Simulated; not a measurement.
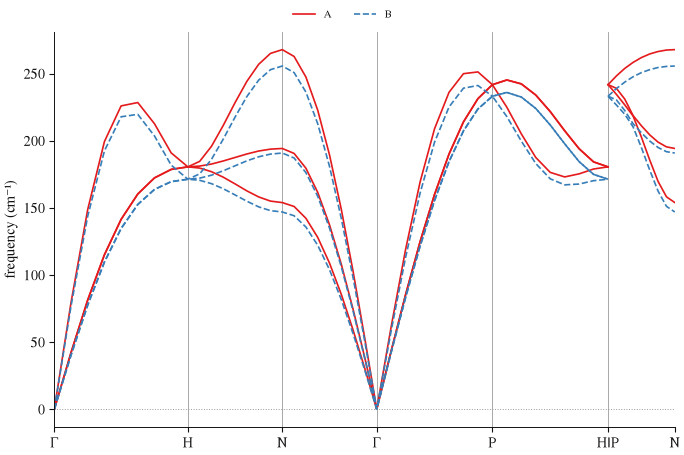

The figure compares two calculations of the phonon dispersion along Γ–H–N–Γ–P–H|P–N. The first is for Mo, space group Im-3m (No. 229).

Starting cell:
```xyz
1
Lattice="-1.5651 1.5651 1.5651 1.5651 -1.5651 1.5651 1.5651 1.5651 -1.5651" Properties=species:S:1:pos:R:3 pbc="T T T"
Mo    0.0000    0.0000    0.0000
```

Method: harmonic phonon frequencies at points of high symmetry, interpolated from the force constants of a q mesh with the long-range term in polar insulators, imaginary frequencies are negative; plane waves with PAW datasets, Γ-centred k mesh. Level: PBEsol, no spin polarisation.

- wave cutoff: 420 eV
- k mesh: 20×20×20
- occupations: Fermi–Dirac
- smearing width: 0.15 eV
- pressure: 0 GPa
- phonon method: linear response
- q mesh: 2×2×2

In the second, the cell is expanded by 2.0 % in volume, to 15.64 Å³/atom.

> Which of A and B is the second calculation, and what did the change do?

B. The highest frequency on the path falls from 267.8 to 255.6 cm⁻¹ (−4.6 %) and the lowest frequency at P falls from 241.7 to 233.1 cm⁻¹ (−3.6 %). The shift of the highest frequency on the path amounts to a Grüneisen parameter of 2.35.

For both, limits of the calculation: levels loosely converged; metal sensitive to the k mesh.

Timing: of two timed runs behind this (PBEsol phonon), the shorter took 33 s of wall time and the longer 34 s, on one thread of AMD EPYC 9R45 (Zen 5). Launch command: `dft run input.yaml --threads 1 --pin off --max-ram 3072MiB --backend cpu --events-out ev --progress --plain --runs-dir out`. The hosts were shared, and the program was a development build.
